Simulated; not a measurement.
## What a change does: single-point calculation on TiAl$_{3}$

System: TiAl$_{3}$ (4 atoms in the cell).
Method of run A: DFT PBEsol, scalar-relativistic, plane waves, PAW, no spin polarisation.

The structure derives from a Materials Project entry. Text and figures count atoms from 1; the logs count them from 0 in places.

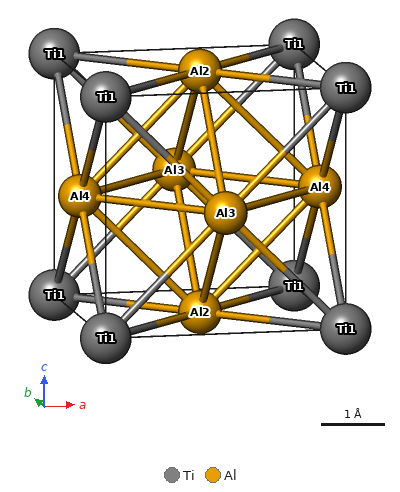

Fig. 1: The structure as given in the input (ball-and-stick view of the cell of the calculation, seen slightly off an axis; atoms are numbered from 1 in the order of the input). Near neighbours in the crystal (not all of them lie inside the picture): Ti has 12 Al at 2.79 Å; Al has 8 Al at 2.79 Å and 4 Ti at 2.79 Å.

## Input file, run A
```yaml
crystal:
  lattice:
    - [3.9483448104, 0.0, 0.0]
    - [0.0, 3.9483448104, 0.0]
    - [0.0, 0.0, 3.9483448104]
  atoms:
    - { symbol: Ti, position: [0.0, 0.0, 0.0] }
    - { symbol: Al, position: [0.5, 0.5, 0.0] }
    - { symbol: Al, position: [0.5, 0.0, 0.5] }
    - { symbol: Al, position: [0.0, 0.5, 0.5] }
basis:
  ecutwfc: 420
kpoints:
  mp_grid: { grid: [14, 14, 14] }
hamiltonian:
  xc: pbesol
scf:
  occupations: { method: gaussian, width: 0.1 }
output:
  forces: true
  stress: true
  eigenvalues: true
```

Launched with:
```bash
dft run input.yaml --threads 1 --pin off --max-ram 2560MiB --backend cpu --events-out ev --progress --plain --runs-dir out
```

Hardware: 1 thread of Intel Xeon @ 2.50GHz (Skylake/Cascade Lake), 32 GiB of memory available, shared host.

## Output, shortened to warnings, some set-up lines, iterations and results (run A)
```
Basis set: ecut = 420 eV, 1213 PW (Γ), exchange–correlation on 54×54×54 points (8 copies of the dense FFT grid, shifted against one another)
Symmetry: 48 space group operations
k-points: 120 of 2744
Initial density: superposition of atomic densities (neutral atoms: chi_scale 0, normalization atom), corrected by the library's trained network
[...]
SCF iter   1: F=—  HF=-4049.058450 eV  |F-HF|=—  |Δ(HF+E_count)|=         —  Δρ=3.19e-3  dr2=7.45e-3  ethr=1.77e-3  ⟨swp⟩=5.4  Hψ=10328  notcnv=0
SCF iter   2: F=—  HF=-4049.056693 eV  |F-HF|=—  |Δ(HF+E_count)|=   1.76e-3  Δρ=1.77e-3  dr2=2.82e-3  ethr=3.55e-5  ⟨swp⟩=1.0  Hψ=2764  notcnv=0
SCF iter   3: F=—  HF=-4049.055933 eV  |F-HF|=—  |Δ(HF+E_count)|=   7.60e-4  Δρ=2.08e-4  dr2=4.58e-5  ethr=1.34e-5  ⟨swp⟩=2.7  Hψ=3101  notcnv=0
SCF iter   4: F=—  HF=-4049.056004 eV  |F-HF|=—  |Δ(HF+E_count)|=   7.15e-5  Δρ=4.21e-5  dr2=8.91e-7  ethr=2.18e-7  ⟨swp⟩=2.4  Hψ=2524  notcnv=0
SCF iter   5: F=-4049.056004 eV  HF=-4049.056004 eV  |F-HF|=2.09e-8  |Δ(HF+E_count)|=   1.14e-7  Δρ=7.38e-6  dr2=4.28e-8  ethr=4.24e-9  ⟨swp⟩=2.1  Hψ=2298  notcnv=0
SCF iter   6: F=-4049.056004 eV  HF=-4049.056004 eV  |F-HF|=5.58e-10  |Δ(HF+E_count)|=   1.08e-8  Δρ=1.37e-6  dr2=1.23e-9  ethr=2.04e-10  ⟨swp⟩=2.3  Hψ=5690  notcnv=0
SCF 1 converged in 6 iterations: F = -4049.056004 eV  dr2 = 1.23e-9
SCF converged after 6 iterations
Free energy (F): -4049.056004 eV
Harris-Foulkes:  -4049.056004 eV  (|F-HF|=5.58e-10)
Internal energy: -4049.044481 eV  (E = F + TS)
E sigma→0 (E₀):  -4049.050242 eV
Entropy (-TS):   -0.011523 eV (-2.881 meV/atom)
Fermi energy:    10.480107 eV
--- Per-component energies (eV) ---
  E_band       = -145.290464
  E_kinetic    = 346.161992
  E_local      = -1183.048370  (includes V_loc(G=0)·N_el)
  E_nonlocal   = 42.146940
  E_hartree    = 522.196958
  E_xc         = -216.991280
  E_vxc        = -211.693716  (∫ρ·V_xc dr)
  E_paw        = -2388.181616  (= ΣΔE_a)
  E_vpaw       = -183.252056  (= ΣTr[D̂ρ^β])
  E_aug_tail   = 0.000101  (compensation charges beyond the density's cutoff)
  E_ewald      = -1171.526007
  E_core_change = 0.196801  (= ΣΔE_core)
  E_smearing   = -0.011523  (= −TS)
  E_closure    = 0.000000  (closes the sum)
  Σ components = -4049.056004   (vs F -4049.056004, Δ=0.00e0)
--- Forces (eV/Å), atoms counted from 1 ---
  atom   1  Ti    -0.00000000    -0.00000000     0.00000000
  atom   2  Al     0.00000000     0.00000000     0.00000000
  atom   3  Al     0.00000000    -0.00000000     0.00000000
  atom   4  Al     0.00000000    -0.00000000    -0.00000000
  max |Σ_I F_I| component: 1.61e-30 eV/Å
--- Stress (GPa, compression-positive) ---
        0.025472       0.000000       0.000000
        0.000000       0.025472       0.000000
        0.000000       0.000000       0.025472
  P = ⅓ Tr σ = 0.0255 GPa (0.255 kbar)
```

For run B the input was changed thus:
```diff
-    - [0.0, 0.0, 3.9483448104]
+    - [0.3158675848, 0.0, 3.9483448104]
-  ecutwfc: 420
+  ecutwfc: "51.4 Ry"
```

What does this change do to the results?

With the same functional and potentials, run B lies 25.1 meV per atom higher (other lines of the input change too). The pressure goes from 0.03 to 0.82 GPa. The number of SCF iterations is the same. The irreducible k-points go from 120 to 800. The plane waves at Γ go from 1213 to 2587. On the same kind of shared host run B took about 13 times as long.

## Output, shortened to warnings, some set-up lines, iterations and results (run B)
```
Basis set: ecut = 699.3326265218916 eV, 2587 PW (Γ), exchange–correlation on 72×72×72 points (8 copies of the dense FFT grid, shifted against one another)
Symmetry: 4 space group operations
k-points: 800 of 2744
Initial density: superposition of atomic densities (neutral atoms: chi_scale 0, normalization atom), corrected by the library's trained network
[...]
SCF iter   1: F=—  HF=-4048.957993 eV  |F-HF|=—  |Δ(HF+E_count)|=         —  Δρ=3.31e-3  dr2=6.37e-3  ethr=1.77e-3  ⟨swp⟩=5.4  Hψ=69417  notcnv=0
SCF iter   2: F=—  HF=-4048.956406 eV  |F-HF|=—  |Δ(HF+E_count)|=   1.59e-3  Δρ=1.76e-3  dr2=2.34e-3  ethr=3.03e-5  ⟨swp⟩=1.0  Hψ=18576  notcnv=0
SCF iter   3: F=—  HF=-4048.955769 eV  |F-HF|=—  |Δ(HF+E_count)|=   6.37e-4  Δρ=2.57e-4  dr2=7.12e-5  ethr=1.12e-5  ⟨swp⟩=2.5  Hψ=20972  notcnv=0
SCF iter   4: F=—  HF=-4048.955740 eV  |F-HF|=—  |Δ(HF+E_count)|=   2.88e-5  Δρ=3.71e-5  dr2=6.83e-7  ethr=3.39e-7  ⟨swp⟩=2.4  Hψ=16817  notcnv=0
SCF iter   5: F=-4048.955740 eV  HF=-4048.955740 eV  |F-HF|=1.83e-8  |Δ(HF+E_count)|=   7.47e-8  Δρ=8.40e-6  dr2=4.45e-8  ethr=3.25e-9  ⟨swp⟩=1.7  Hψ=14113  notcnv=0
SCF iter   6: F=-4048.955740 eV  HF=-4048.955740 eV  |F-HF|=5.40e-10  |Δ(HF+E_count)|=   1.28e-8  Δρ=1.52e-6  dr2=1.07e-9  ethr=2.12e-10  ⟨swp⟩=2.2  Hψ=37777  notcnv=0
SCF 1 converged in 6 iterations: F = -4048.955740 eV  dr2 = 1.07e-9
SCF converged after 6 iterations
Free energy (F): -4048.955740 eV
Harris-Foulkes:  -4048.955740 eV  (|F-HF|=5.40e-10)
Internal energy: -4048.942799 eV  (E = F + TS)
E sigma→0 (E₀):  -4048.949270 eV
Entropy (-TS):   -0.012941 eV (-3.235 meV/atom)
Fermi energy:    10.457791 eV
--- Per-component energies (eV) ---
  E_band       = -145.428271
  E_kinetic    = 346.375196
  E_local      = -1183.650814  (includes V_loc(G=0)·N_el)
  E_nonlocal   = 42.289792
  E_hartree    = 522.320243
  E_xc         = -217.047232
  E_vxc        = -211.758006  (∫ρ·V_xc dr)
  E_paw        = -2388.246532  (= ΣΔE_a)
  E_vpaw       = -183.324542  (= ΣTr[D̂ρ^β])
  E_aug_tail   = -0.000004  (compensation charges beyond the density's cutoff)
  E_ewald      = -1171.180249
  E_core_change = 0.196801  (= ΣΔE_core)
  E_smearing   = -0.012941  (= −TS)
  E_closure    = -0.000000  (closes the sum)
  Σ components = -4048.955740   (vs F -4048.955740, Δ=0.00e0)
--- Forces (eV/Å), atoms counted from 1 ---
  atom   1  Ti     0.00000000     0.00000000     0.00000000
  atom   2  Al     0.00000000     0.00000000     0.00000000
  atom   3  Al     0.00000000     0.00000000     0.00000000
  atom   4  Al     0.00000000     0.00000000     0.00000000
  max |Σ_I F_I| component: 0.00e0 eV/Å
--- Stress (GPa, compression-positive) ---
        1.080852       0.000000      -6.598791
        0.000000      -0.386563       0.000000
       -6.598791       0.000000       1.769000
  P = ⅓ Tr σ = 0.8211 GPa (8.211 kbar)
```

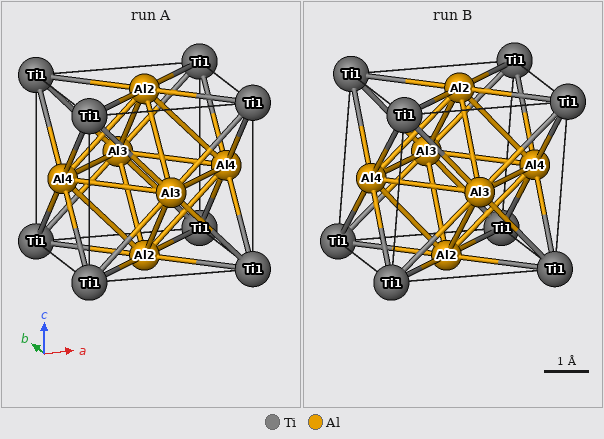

Fig. 2: The two input geometries at one scale (ball-and-stick view of the cell of the calculation, seen slightly off an axis). The atoms keep their places relative to the cell (all moves are under 0.005 Å). The drawn cell changes at constant volume: a = b stay at 3.948 Å, c 3.948 → 3.961 Å (+0.3 %), β 90.0° → 85.4°. Among the contacts that change: Al2–Al4 2.792 → 2.906 Å, Ti1–Al3 2.792 → 2.906 Å, Al2–Al3 2.792 → 2.796 Å, Ti1–Al4 2.792 → 2.796 Å.

## The two runs side by side

```tsv
quantity	run A	run B
outcome	converged	converged
free energy per atom (eV)	−1012.2640	−1012.2389
energy per atom, smearing taken to zero (eV)	−1012.2626	−1012.2373
gap on the mesh (eV)	0.00	0.00
pressure (GPa)	0.03	0.82
largest force (eV/Å)	0.000	0.000
SCF iterations	6	6
irreducible k-points	120	800
plane waves at Γ	1213	2587
wall time (shared host)	5.5 s	72 s
```
